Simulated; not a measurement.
System: F lifted off a slab of content Ti₂Al₆.

The given structure:
```xyz
9
Lattice="3.9333 0.0000 0.0000 0.0000 4.0077 0.0000 0.0000 0.0000 25.0747" Properties=species:S:1:pos:R:3 pbc="T T T"
Al    1.9667    0.0000    8.5001
Al    0.0000    2.0038    8.5001
Ti    0.0000    0.0000   10.3955
Al    1.9667    2.0038   10.6008
Al    0.0000    2.0038   12.5175
Ti    1.9667    0.0000   12.6848
Al    0.0000    0.0000   14.6348
Al    1.9667    2.0038   14.6391
F     3.2778    2.6718   15.9207
```

Method: energy and normal force of an adatom against its height over the highest atom of the given rigid slab, above the lowest point of a coarse grid of places, energies count from that point, plane waves with PAW datasets, Γ-centred k mesh. Level: PBE, no spin polarisation.

| setting | value |
| --- | --- |
| wave cutoff | 420 eV |
| k mesh | 7×7×1 |
| occupations | Gaussian |
| smearing width | 0.1 eV |
| boundary | dipole corrected |
| adsorbate | F |

Describe the result: the energy and force along normal against height. The height takes the values 0.732, 0.982, 1.282, 1.582, 1.982, 2.482 Å.

The energy is 1.397 eV at height 0.732 Å and 2.700 eV at 2.482 Å; the lowest computed point is at height 1.282 Å (0.000 eV), and no other minimum shows. The force along normal goes from 5.303 eV/Å at height 0.732 Å to −2.765 eV/Å at 2.482 Å, not monotonically, with a low of −2.835 eV/Å at 1.982 Å, and changes sign near 1.28 Å.

```csv
height (Å),energy (eV),force along normal (eV/Å)
0.732,1.397,5.303
0.982,0.386,2.727
1.282,0.000,-0.001
1.582,0.287,-1.749
1.982,1.245,-2.835
2.482,2.700,-2.765
```

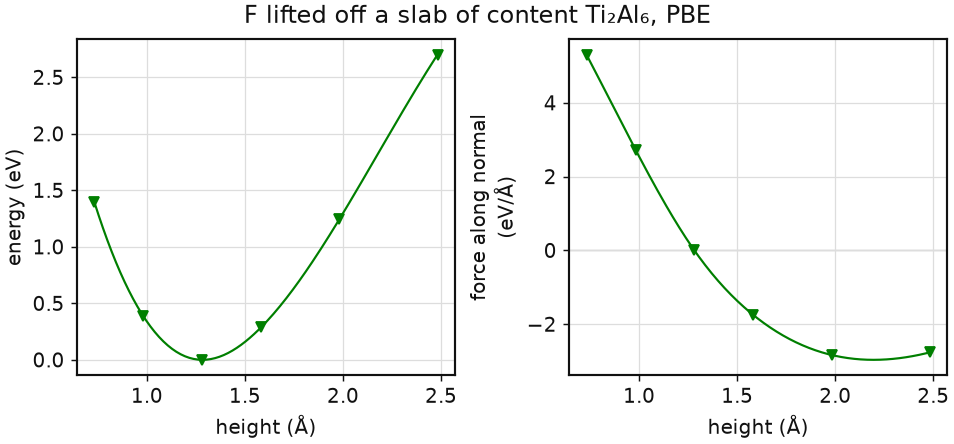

Note: no spin polarisation, a magnetic state may lie lower; without spin the lifted atom lies too high; xc potential rough in thin density.

Wall time of the runs with 9 atoms in the input: PBE single point (5 runs), 40 to 44 s each; PBE relaxation, 2.8 min. They ran on one thread of Intel Xeon Platinum 8488C (Sapphire Rapids). Launch command: `dft run input.yaml --threads 1 --pin off --max-ram 2560MiB --backend cpu --events-out ev --progress --plain --runs-dir out`. Each time covers all that its run computed. The hosts were shared with other jobs. The program was a development build.
